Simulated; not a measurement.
**Single-point calculation of Co$_{4}$O$_{4}$F (part 2 of 3)**

Co$_{4}$O$_{4}$F (slab, 9 atoms in the cell); DFT PBE, scalar-relativistic, plane waves, PAW, spin-polarised; cutoff 420 eV, 10×10×1 k-mesh, Gaussian smearing of 0.1 eV, collinear spins. The structure derives from an entry of the Crystallography Open Database. It belongs to a series of runs on one base structure; here: F lifted by +0.30 A from its best place.

Geometry of the input (Å; fractional positions):
```
2.9981  0.0000  0.0000
-0.0359  2.9979  0.0000
0.0000  0.0000  25.3979
Co 0.5000  0.5000  0.3347
O  0.0000  0.0000  0.3347
Co 0.0000  0.0000  0.4186
O  0.5000  0.5000  0.4186
Co 0.5000  0.5000  0.5106
O  0.0000  0.0000  0.5022
Co 0.0000  0.0000  0.5828
O  0.5000  0.5000  0.5913
F  1.0000  1.0000  0.6630
```

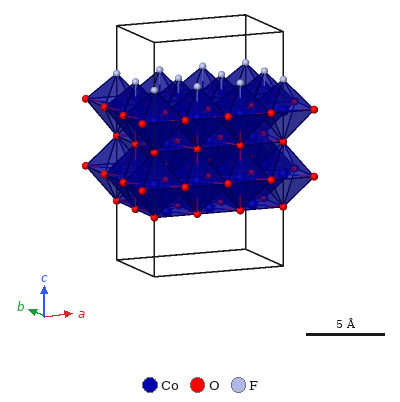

*The input geometry (polyhedral view of the 3 × 2 repeat of the cell, with the vacuum cut short, seen slightly off an axis; polyhedra are completed across the faces of the cell). An atom can appear more than once, as a periodic image.*

Log, continued
```
SCF iter   1: F=—  HF=-23564.933768 eV  |F-HF|=—  |Δ(HF+E_count)|=         —  Δρ=5.31e-2 (↑3.15e-2 ↓5.31e-2)  dr2=1.48e1  dr2_m=2.59e0  M=12.881 μB ∫|m|=12.938 μB  β_m=1.00  ethr=3.10e-3  p=-0.000 e·Å  D=-1.11e-5 V/Å  ΔV_dip=0.00 eV  dr2_dipole=5.47e0  V_vac-E_F(+/−)=5.94/5.94 eV  ⟨swp⟩=8.7  Hψ=18987  notcnv=0  defer=64
Mixer restart at iter 1: flushing history
efield: sawtooth ramp at fractional position 0.9788 (placed from the atoms, in the widest stretch of the axis that holds none; the zero of the levels goes with the place), width 0.0400; the density the first Hamiltonian is built on has a dipole p = -0.000 e·Å; the dipole correction subtracts the counter field D = -1.11e-5 V/Å, which shifts the + side's vacuum level by +0.00 eV against the − side's; the planar-averaged density in the ramp window peaks in size at 1.9e-5 e/Å³
preconditioner: auto → LDOS  [metal: Δε(μ)=0.000 eV  Ē_g=11.392 eV  σ=0.100 eV  W_gap=0.00  n_scr=54 (ndim 8)  ℏωp=20.1 eV  f_vac=0.576  D(μ)=14.21/eV (n_scr^D=162)]
spin=Collinear: LDOS preconditioning applied to the charge; magnetization (m = ρ↑ − ρ↓) channel mixes plain (no charge-response kernel on spin).
SCF iter   2: F=—  HF=-23569.422137 eV  |F-HF|=—  |Δ(HF+E_count)|=    4.49e0  Δρ=1.92e-2 (↑1.92e-2 ↓1.70e-2)  dr2=6.67e0  dr2_m=3.32e-2  M=12.753 μB ∫|m|=12.843 μB  β_m=0.35  ethr=3.10e-3  p=-0.120 e·Å  D=-9.48e-2 V/Å  ΔV_dip=2.41 eV  dr2_dipole=2.49e0  V_vac-E_F(+/−)=7.66/5.26 eV  ⟨swp⟩=2.1  Hψ=7577  notcnv=0  defer=496
density mixer auto → msr1: a metal under ldos (density of states about μ 2.92 of a free-electron gas's, 54 screened modes)
SCF iter   3: F=—  HF=-23572.812021 eV  |F-HF|=—  |Δ(HF+E_count)|=    3.39e0  Δρ=2.72e-2 (↑2.72e-2 ↓1.99e-2)  dr2=7.19e-1  dr2_m=1.03e0  M=12.127 μB ∫|m|=12.258 μB  β_m=0.67  ethr=3.10e-3  p=-0.238 e·Å  D=-1.88e-1 V/Å  ΔV_dip=4.78 eV  dr2_dipole=2.08e-1  V_vac-E_F(+/−)=9.30/4.52 eV  ⟨swp⟩=2.3  Hψ=6269  notcnv=0  defer=490
SCF iter   4: F=—  HF=-23574.470815 eV  |F-HF|=—  |Δ(HF+E_count)|=    1.66e0  Δρ=8.60e-3 (↑8.60e-3 ↓8.13e-3)  dr2=5.43e-1  dr2_m=2.75e-2  M=12.003 μB ∫|m|=12.088 μB  β_m=0.63  ethr=7.26e-4  p=-0.278 e·Å  D=-2.20e-1 V/Å  ΔV_dip=5.59 eV  dr2_dipole=1.53e-1  V_vac-E_F(+/−)=9.64/4.05 eV  ⟨swp⟩=3.1  Hψ=8564  notcnv=0  defer=484
SCF iter   5: F=—  HF=-23574.508801 eV  |F-HF|=—  |Δ(HF+E_count)|=   3.80e-2  Δρ=4.05e-3 (↑4.05e-3 ↓3.26e-3)  dr2=4.13e-2  dr2_m=1.71e-2  M=11.864 μB ∫|m|=11.951 μB  β_m=0.66  ethr=5.48e-4  p=-0.297 e·Å  D=-2.35e-1 V/Å  ΔV_dip=5.98 eV  dr2_dipole=1.36e-2  V_vac-E_F(+/−)=10.01/4.03 eV  ⟨swp⟩=2.3  Hψ=6251  notcnv=0  defer=492
SCF iter   6: F=—  HF=-23574.515518 eV  |F-HF|=—  |Δ(HF+E_count)|=   6.72e-3  Δρ=2.14e-3 (↑1.26e-3 ↓2.14e-3)  dr2=4.41e-3  dr2_m=4.40e-3  M=11.857 μB ∫|m|=11.948 μB  β_m=0.78  ethr=4.17e-5  p=-0.311 e·Å  D=-2.46e-1 V/Å  ΔV_dip=6.26 eV  dr2_dipole=4.37e-4  V_vac-E_F(+/−)=10.15/3.90 eV  ⟨swp⟩=3.6  Hψ=9185  notcnv=0  defer=483
SCF iter   7: F=—  HF=-23574.518666 eV  |F-HF|=—  |Δ(HF+E_count)|=   3.15e-3  Δρ=9.46e-4 (↑3.63e-4 ↓9.46e-4)  dr2=1.06e-3  dr2_m=5.12e-4  M=11.841 μB ∫|m|=11.936 μB  β_m=0.85  ethr=4.46e-6  p=-0.313 e·Å  D=-2.48e-1 V/Å  ΔV_dip=6.30 eV  dr2_dipole=4.31e-5  V_vac-E_F(+/−)=10.18/3.88 eV  ⟨swp⟩=2.4  Hψ=7981  notcnv=0  defer=476
SCF iter   8: F=—  HF=-23574.519430 eV  |F-HF|=—  |Δ(HF+E_count)|=   7.64e-4  Δρ=7.25e-4 (↑4.21e-4 ↓7.25e-4)  dr2=1.08e-3  dr2_m=2.84e-4  M=11.842 μB ∫|m|=11.936 μB  β_m=0.90  ethr=1.07e-6  p=-0.311 e·Å  D=-2.47e-1 V/Å  ΔV_dip=6.27 eV  dr2_dipole=6.76e-5  V_vac-E_F(+/−)=10.16/3.89 eV  ⟨swp⟩=3.0  Hψ=8631  notcnv=0  defer=479
SCF iter   9: F=—  HF=-23574.519624 eV  |F-HF|=—  |Δ(HF+E_count)|=   1.94e-4  Δρ=5.24e-4 (↑2.07e-4 ↓5.24e-4)  dr2=4.99e-4  dr2_m=1.14e-4  M=11.846 μB ∫|m|=11.940 μB  β_m=0.84  ethr=1.07e-6  p=-0.312 e·Å  D=-2.47e-1 V/Å  ΔV_dip=6.28 eV  dr2_dipole=6.23e-6  V_vac-E_F(+/−)=10.16/3.88 eV  ⟨swp⟩=2.4  Hψ=7700  notcnv=0  defer=478
SCF iter  10: F=—  HF=-23574.519649 eV  |F-HF|=—  |Δ(HF+E_count)|=   2.53e-5  Δρ=1.64e-4 (↑7.95e-5 ↓1.64e-4)  dr2=3.21e-5  dr2_m=1.67e-5  M=11.841 μB ∫|m|=11.935 μB  β_m=0.90  ethr=5.04e-7  p=-0.312 e·Å  D=-2.47e-1 V/Å  ΔV_dip=6.27 eV  dr2_dipole=1.72e-7  V_vac-E_F(+/−)=10.16/3.89 eV  ⟨swp⟩=2.6  Hψ=7819  notcnv=0  defer=478
SCF iter  11: F=—  HF=-23574.519676 eV  |F-HF|=—  |Δ(HF+E_count)|=   2.73e-5  Δρ=8.78e-5 (↑4.48e-5 ↓8.78e-5)  dr2=1.46e-5  dr2_m=4.21e-6  M=11.842 μB ∫|m|=11.936 μB  β_m=0.90  ethr=3.24e-8  p=-0.312 e·Å  D=-2.47e-1 V/Å  ΔV_dip=6.27 eV  dr2_dipole=1.40e-7  V_vac-E_F(+/−)=10.16/3.89 eV  ⟨swp⟩=2.9  Hψ=9072  notcnv=0  defer=478
SCF iter  12: F=—  HF=-23574.519678 eV  |F-HF|=—  |Δ(HF+E_count)|=   1.67e-6  Δρ=4.53e-5 (↑2.54e-5 ↓4.53e-5)  dr2=3.21e-6  dr2_m=1.30e-6  M=11.842 μB ∫|m|=11.936 μB  β_m=0.95  ethr=1.48e-8  p=-0.311 e·Å  D=-2.47e-1 V/Å  ΔV_dip=6.27 eV  dr2_dipole=2.87e-7  V_vac-E_F(+/−)=10.16/3.89 eV  ⟨swp⟩=2.1  Hψ=7344  notcnv=0  defer=478
SCF iter  13: F=—  HF=-23574.519680 eV  |F-HF|=—  |Δ(HF+E_count)|=   1.73e-6  Δρ=2.90e-5 (↑1.51e-5 ↓2.90e-5)  dr2=1.68e-6  dr2_m=3.39e-7  M=11.842 μB ∫|m|=11.936 μB  β_m=0.97  ethr=3.24e-9  p=-0.311 e·Å  D=-2.47e-1 V/Å  ΔV_dip=6.27 eV  dr2_dipole=4.82e-9  V_vac-E_F(+/−)=10.16/3.89 eV  ⟨swp⟩=2.6  Hψ=7705  notcnv=0  defer=478
SCF iter  14: F=—  HF=-23574.519680 eV  |F-HF|=—  |Δ(HF+E_count)|=   3.55e-7  Δρ=1.69e-5 (↑5.18e-6 ↓1.69e-5)  dr2=3.42e-7  dr2_m=1.35e-7  M=11.842 μB ∫|m|=11.936 μB  β_m=0.99  ethr=1.70e-9  p=-0.311 e·Å  D=-2.47e-1 V/Å  ΔV_dip=6.27 eV  dr2_dipole=8.17e-10  V_vac-E_F(+/−)=10.16/3.89 eV  ⟨swp⟩=2.8  Hψ=8173  notcnv=0  defer=478
SCF iter  15: F=—  HF=-23574.519680 eV  |F-HF|=—  |Δ(HF+E_count)|=   4.34e-7  Δρ=7.75e-6 (↑3.28e-6 ↓7.75e-6)  dr2=1.79e-7  dr2_m=2.81e-8  M=11.842 μB ∫|m|=11.936 μB  β_m=0.99  ethr=3.45e-10  p=-0.311 e·Å  D=-2.47e-1 V/Å  ΔV_dip=6.27 eV  dr2_dipole=1.47e-8  V_vac-E_F(+/−)=10.16/3.89 eV  ⟨swp⟩=2.9  Hψ=7893  notcnv=0  defer=478
SCF iter  16: F=—  HF=-23574.519680 eV  |F-HF|=—  |Δ(HF+E_count)|=   4.77e-8  Δρ=4.28e-6 (↑2.62e-6 ↓4.28e-6)  dr2=5.40e-8  dr2_m=8.60e-9  M=11.842 μB ∫|m|=11.936 μB  β_m=0.92  ethr=1.81e-10  p=-0.311 e·Å  D=-2.47e-1 V/Å  ΔV_dip=6.27 eV  dr2_dipole=8.44e-10  V_vac-E_F(+/−)=10.16/3.89 eV  ⟨swp⟩=2.6  Hψ=7926  notcnv=0  defer=478
SCF iter  17: F=—  HF=-23574.519680 eV  |F-HF|=—  |Δ(HF+E_count)|=   4.62e-8  Δρ=2.84e-6 (↑1.46e-6 ↓2.84e-6)  dr2=1.74e-8  dr2_m=3.43e-9  M=11.842 μB ∫|m|=11.936 μB  β_m=0.87  ethr=5.46e-11  p=-0.311 e·Å  D=-2.47e-1 V/Å  ΔV_dip=6.27 eV  dr2_dipole=6.06e-10  V_vac-E_F(+/−)=10.16/3.89 eV  ⟨swp⟩=2.5  Hψ=8026  notcnv=0  defer=478
SCF iter  18: F=-23574.519680 eV  HF=-23574.519680 eV  |F-HF|=5.17e-8  |Δ(HF+E_count)|=   9.59e-9  Δρ=3.82e-6 (↑4.76e-7 ↓3.82e-6)  dr2=5.40e-8  dr2_m=7.24e-9  M=11.842 μB ∫|m|=11.936 μB  ethr=1.76e-11  p=-0.311 e·Å  D=-2.47e-1 V/Å  ΔV_dip=6.27 eV  dr2_dipole=6.46e-9  V_vac-E_F(+/−)=10.16/3.89 eV  ⟨swp⟩=22.1  Hψ=40510  notcnv=0
SCF 1 converged in 18 iterations: F = -23574.519680 eV  dr2 = 5.40e-8
  greatest PAW one-centre occupation: 1.004 electrons in one spin orbital (limit 2), on the Co atom at site 4 (counted from 0), in its partial waves of l = 1
Symmetry: 2 space group operations
k-points: 31 of 100 (time reversal used)
Initial density: read from a saved state, or passed on in memory by an earlier SCF of this step, an earlier step, the calling program or the single point that the run made first
Starting moments: Σ|m| = 13.23 μB on 9 of 9 sites; this step starts from the density that it was given
Initial wavefunctions: those read from a saved state, or passed on in memory by an earlier step or the calling program
iter 1 solved again at ethr=5.46e-11 eV; its pass at ethr=1.01e-6 eV (dr2=5.40e-8 eV) is discarded
SCF iter   1: F=—  HF=-23574.519680 eV  |F-HF|=—  |Δ(HF+E_count)|=         —  Δρ=3.82e-6 (↑4.76e-7 ↓3.82e-6)  dr2=5.40e-8  dr2_m=7.24e-9  M=11.842 μB ∫|m|=11.936 μB  ethr=5.46e-11  p=-0.311 e·Å  D=-2.47e-1 V/Å  ΔV_dip=6.27 eV  dr2_dipole=6.46e-9  V_vac-E_F(+/−)=10.16/3.89 eV  ⟨swp⟩=1.0  Hψ=19222  notcnv=0
efield: sawtooth ramp at fractional position 0.9788 (kept from the solve that this one continues, or follows in the run), width 0.0400; the density the first Hamiltonian is built on has a dipole p = -0.311 e·Å; the dipole correction subtracts the counter field D = -2.47e-1 V/Å, which shifts the + side's vacuum level by +6.27 eV against the − side's; the planar-averaged density in the ramp window peaks in size at 6.6e-6 e/Å³
preconditioner: auto → LDOS  [metal: Δε(μ)=0.001 eV  Ē_g=11.122 eV  σ=0.100 eV  W_gap=0.00  n_scr=54 (ndim 8)  ℏωp=20.1 eV  f_vac=0.586  D(μ)=14.34/eV (n_scr^D=162)]
spin=Collinear: LDOS preconditioning applied to the charge; magnetization (m = ρ↑ − ρ↓) channel mixes plain (no charge-response kernel on spin).
SCF iter   2: F=—  HF=-23574.520346 eV  |F-HF|=—  |Δ(HF+E_count)|=   6.65e-4  Δρ=1.25e-3 (↑2.56e-4 ↓1.25e-3)  dr2=7.71e-3  dr2_m=6.81e-4  M=11.843 μB ∫|m|=11.936 μB  ethr=1.01e-6  p=-0.311 e·Å  D=-2.47e-1 V/Å  ΔV_dip=6.27 eV  dr2_dipole=2.14e-4  V_vac-E_F(+/−)=10.16/3.89 eV  ⟨swp⟩=1.5  Hψ=14816  notcnv=0
SCF iter   3: F=—  HF=-23574.521969 eV  |F-HF|=—  |Δ(HF+E_count)|=   1.62e-3  Δρ=1.47e-4 (↑6.89e-5 ↓1.47e-4)  dr2=9.45e-5  dr2_m=1.17e-5  M=11.796 μB ∫|m|=11.888 μB  ethr=1.01e-6  p=-0.311 e·Å  D=-2.46e-1 V/Å  ΔV_dip=6.25 eV  dr2_dipole=2.19e-6  V_vac-E_F(+/−)=10.16/3.91 eV  ⟨swp⟩=1.7  Hψ=12044  notcnv=0
SCF iter   4: F=—  HF=-23574.521982 eV  |F-HF|=—  |Δ(HF+E_count)|=   1.22e-5  Δρ=4.71e-5 (↑9.85e-6 ↓4.71e-5)  dr2=2.00e-5  dr2_m=1.02e-6  M=11.790 μB ∫|m|=11.883 μB  ethr=1.23e-7  p=-0.311 e·Å  D=-2.46e-1 V/Å  ΔV_dip=6.25 eV  dr2_dipole=4.45e-6  V_vac-E_F(+/−)=10.16/3.91 eV  ⟨swp⟩=1.4  Hψ=9005  notcnv=0
SCF iter   5: F=—  HF=-23574.521982 eV  |F-HF|=—  |Δ(HF+E_count)|=   6.31e-7  Δρ=3.15e-5 (↑8.06e-6 ↓3.15e-5)  dr2=1.36e-5  dr2_m=4.33e-7  M=11.791 μB ∫|m|=11.883 μB  ethr=2.28e-8  p=-0.311 e·Å  D=-2.46e-1 V/Å  ΔV_dip=6.25 eV  dr2_dipole=4.94e-6  V_vac-E_F(+/−)=10.16/3.91 eV  ⟨swp⟩=1.0  Hψ=8680  notcnv=0
SCF iter   6: F=—  HF=-23574.521982 eV  |F-HF|=—  |Δ(HF+E_count)|=   5.63e-8  Δρ=4.63e-6 (↑1.12e-6 ↓4.63e-6)  dr2=2.60e-7  dr2_m=8.89e-9  M=11.790 μB ∫|m|=11.883 μB  ethr=1.49e-8  p=-0.311 e·Å  D=-2.46e-1 V/Å  ΔV_dip=6.25 eV  dr2_dipole=8.39e-8  V_vac-E_F(+/−)=10.16/3.91 eV  ⟨swp⟩=1.0  Hψ=8680  notcnv=0
SCF iter   7: F=-23574.521982 eV  HF=-23574.521982 eV  |F-HF|=1.51e-9  |Δ(HF+E_count)|=  1.24e-10  Δρ=4.46e-7 (↑9.80e-8 ↓4.46e-7)  dr2=1.18e-9  dr2_m=8.99e-11  M=11.790 μB ∫|m|=11.883 μB  ethr=1.01e-10  p=-0.311 e·Å  D=-2.46e-1 V/Å  ΔV_dip=6.25 eV  dr2_dipole=3.63e-10  V_vac-E_F(+/−)=10.16/3.91 eV  ⟨swp⟩=1.0  Hψ=8680  notcnv=0
SCF iter   8: F=-23574.521982 eV  HF=-23574.521982 eV  |F-HF|=1.47e-9  |Δ(HF+E_count)|=  2.55e-10  Δρ=4.44e-7 (↑9.88e-8 ↓4.44e-7)  dr2=1.13e-9  dr2_m=9.17e-11  M=11.790 μB ∫|m|=11.883 μB  ethr=1.20e-12  p=-0.311 e·Å  D=-2.46e-1 V/Å  ΔV_dip=6.25 eV  dr2_dipole=3.40e-10  V_vac-E_F(+/−)=10.16/3.91 eV  ⟨swp⟩=2.0  Hψ=12809  notcnv=0
SCF 2 converged in 8 iterations: F = -23574.521982 eV  dr2 = 1.13e-9
iter 1 solved again at ethr=1.12e-12 eV; its pass at ethr=3.10e-3 eV (dr2=1.11e-9 eV) is discarded
SCF iter   1: F=—  HF=-23574.521982 eV  |F-HF|=—  |Δ(HF+E_count)|=         —  Δρ=4.45e-7 (↑9.97e-8 ↓4.45e-7)  dr2=1.13e-9  dr2_m=9.25e-11  M=11.790 μB ∫|m|=11.883 μB  β_m=1.20  ethr=1.12e-12  p=-0.311 e·Å  D=-2.46e-1 V/Å  ΔV_dip=6.25 eV  dr2_dipole=3.39e-10  V_vac-E_F(+/−)=10.16/3.91 eV  ⟨swp⟩=5.0  Hψ=18769  notcnv=0
efield: sawtooth ramp at fractional position 0.9788 (kept from the solve that this one continues, or follows in the run), width 0.0400; the density the first Hamiltonian is built on has a dipole p = -0.311 e·Å; the dipole correction subtracts the counter field D = -2.46e-1 V/Å, which shifts the + side's vacuum level by +6.25 eV against the − side's; the planar-averaged density in the ramp window peaks in size at 6.5e-6 e/Å³
preconditioner: auto → LDOS  [metal: Δε(μ)=0.005 eV  Ē_g=11.143 eV  σ=0.100 eV  W_gap=0.03  n_scr=54 (ndim 8)  ℏωp=20.1 eV  f_vac=0.586  D(μ)=12.45/eV (n_scr^D=132)]
spin=Collinear: LDOS preconditioning applied to the charge; magnetization (m = ρ↑ − ρ↓) channel mixes plain (no charge-response kernel on spin).
SCF iter   2: F=-23574.521982 eV  HF=-23574.521982 eV  |F-HF|=1.39e-9  |Δ(HF+E_count)|=  2.98e-10  Δρ=2.95e-7 (↑2.36e-7 ↓2.95e-7)  dr2=1.24e-9  dr2_m=8.35e-12  M=11.790 μB ∫|m|=11.883 μB  ethr=1.12e-12  p=-0.311 e·Å  D=-2.46e-1 V/Å  ΔV_dip=6.25 eV  dr2_dipole=3.21e-10  V_vac-E_F(+/−)=10.16/3.91 eV  ⟨swp⟩=12.6  Hψ=24557  notcnv=0
SCF 3 converged in 2 iterations: F = -23574.521982 eV  dr2 = 1.24e-9
Symmetry: 1 space group operations
k-points: 52 of 100 (time reversal used)
iter 1 solved again at ethr=1.25e-12 eV; its pass at ethr=1.01e-6 eV (dr2=1.24e-9 eV) is discarded
```

Timing: the PBE single point behind this (9 atoms in its input) took 9.6 min (wall time) on 4 threads of Arm Neoverse V1, with a peak memory of 3.4 GiB. Launch command: `dft run input.yaml --threads 4 --pin off --max-ram 10240MiB --backend cpu --events-out ev --progress --plain --runs-dir out`. The host was shared, and the program was a development build.
